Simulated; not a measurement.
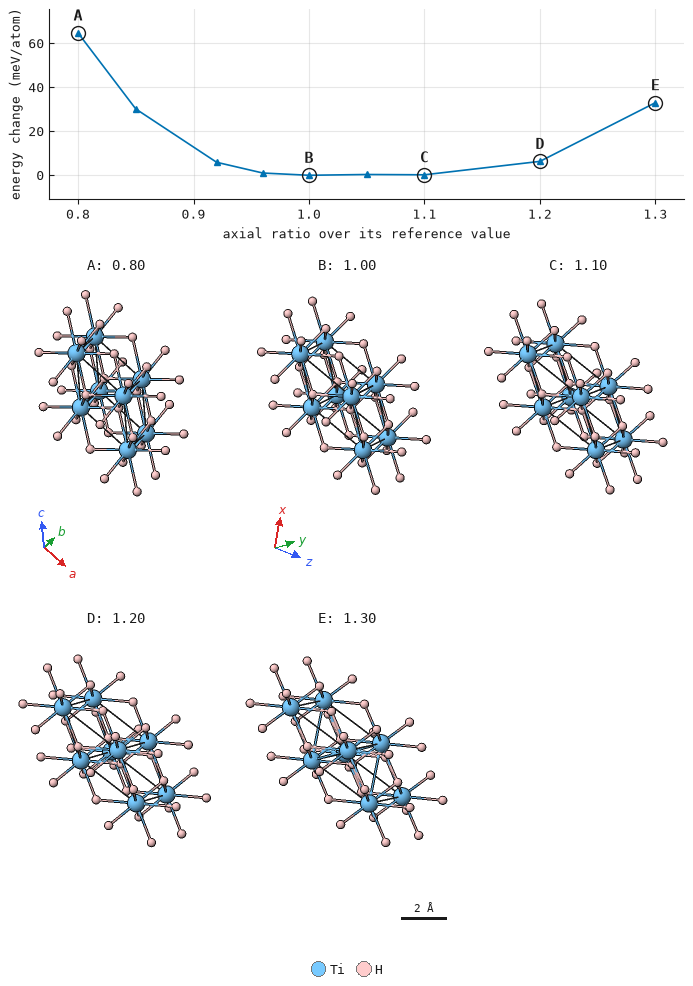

A scan of a crystal of TiH2 (I4/mmm): the ratio of the cell's length along z to its lengths across, counted as 1 for the reference, is changed at fixed volume (a c/a path), with the atoms kept at their fractional coordinates. x, y and z are the Cartesian axes of the input. The lettered frames are marked on the plot. Style: ball-and-stick. Shown: the cell of the calculation, slightly off an axis.

Level of theory: DFT PBEsol, scalar-relativistic, plane waves, PAW. Settings: plane-wave cutoff 420 eV; k-point mesh 24 × 24 × 24; occupations gaussian; smearing width 0.15 eV; no spin polarisation. Energies (free energies at the smearing named) are counted from the cell as listed in its source, which wasn't relaxed.

Question: Describe the profile.

Answer: The lowest computed point lies at the relative ratio 1.00 (0.0 meV/atom). Further local minima among the points: 1.10 (0.2 meV/atom). The unrelaxed reference is under a pressure of −5.5 GPa. The distortion keeps the space group I4/mmm. At the relative ratio 1.30 the cell of the drawing goes a 3.106 → 3.277 Å, b 3.106 → 3.277 Å, c 3.106 → 3.277 Å, α 118.1° → 127.0°, β 118.1° → 127.0°, γ 93.2° → 78.3°.

The computed points:

```csv
axial ratio over its reference value,energy change (meV/atom)
0.80,64.8
0.85,30.2
0.92,5.9
0.96,1.0
1.00,0.0
1.05,0.4
1.10,0.2
1.20,6.3
1.30,33.0
```

Cost: 9 of the runs behind this (PBEsol single point; inputs of 3 atoms) took 15 to 24 s of wall time each (median 16 s), on one thread of Arm Neoverse V1. Launch command: `dft run input.yaml --threads 1 --pin off --max-ram 2560MiB --backend cpu --events-out ev --progress --plain --runs-dir out`. The hosts were shared, so the times are rough. The program was a development build.
